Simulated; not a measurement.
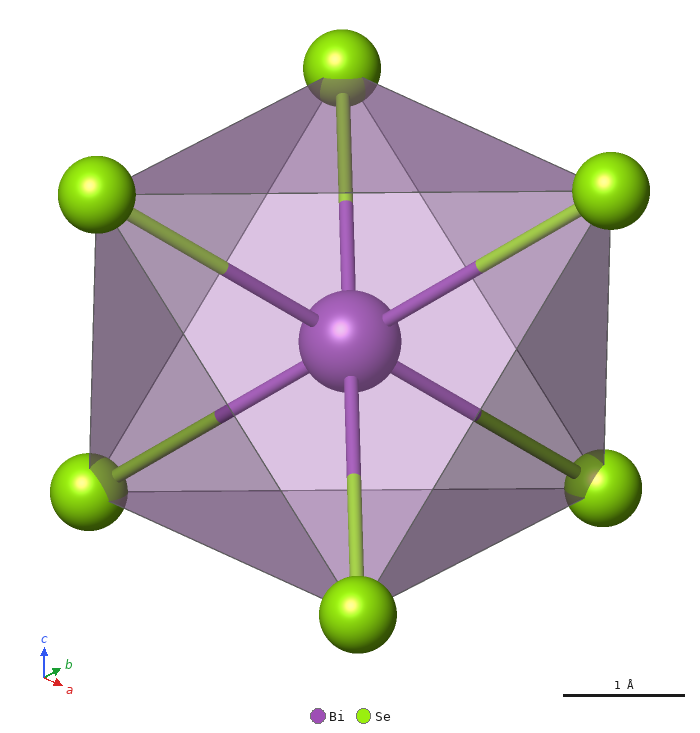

Coordination of Bi in TlBiSe2 (R-3m). Continuous shape measures are computed against ideal polyhedra (0 is ideal; above about 3 the distortion is strong). Source: the end point of a relaxation with DFT r2SCAN, scalar-relativistic, plane waves, PAW.

Name the coordination polyhedron and say how regular it is.

Answer. BiSe6: an essentially ideal octahedron (coordination number 6, S = 0.07; next best trigonal prism, S = 16.5).

Does the central atom sit at the centroid of its ligands?

Answer. Yes, to within 0.01 Å; the site symmetry is -3m.

How long are the bonds?

Answer. 6 × Bi–Se 2.97 Å. The next neighbour, not counted, lies at 4.28 Å.

Timing: the r2SCAN cell relaxation behind this (4 atoms in its input) took 5.5 min (wall time) on one thread of AMD EPYC 7R13 (Zen 3). The host was shared, and the program was a development build.
